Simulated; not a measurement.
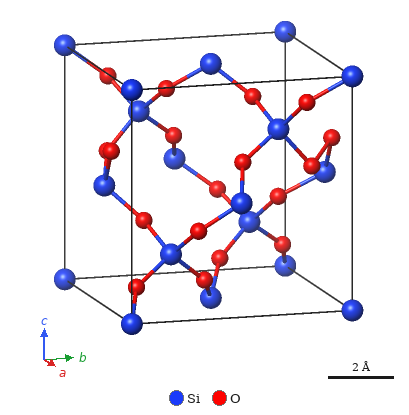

Crystal structure, ball-and-stick style, seen slightly off an axis. The wireframe shows the simulation cell.

Si₈O₁₇, a = 7.11 Å, b = 7.11 Å, c = 7.37 Å, α = 90.00°, β = 90.00°, γ = 90.00°.

Method used: DFT PBE, scalar-relativistic, plane waves, PAW. It ran with a basis cut at 420 eV, k-points on a 2×2×2 grid, Gaussian smearing of 0.02 eV, no spin polarisation.

What is the band gap, if any?

Answer. An insulator at this level, with a gap of 4.36 eV on the k-mesh (the true edges may lie between mesh points, so the gap can be somewhat smaller).

It derives from a structure listed in the Materials Project, repeated into a supercell with a point defect put in. Later steps of the study changed the cell or its atoms. The atoms were relaxed in a fixed cell with DFT PBE, scalar-relativistic, plane waves, PAW.

Timing: the PBE relaxation behind this (25 atoms in its input) took 2.6 min of wall time on 4 threads of Arm Neoverse V1, with a peak memory of 0.89 GiB. The host was shared, so the time is rough. The program was a development build.
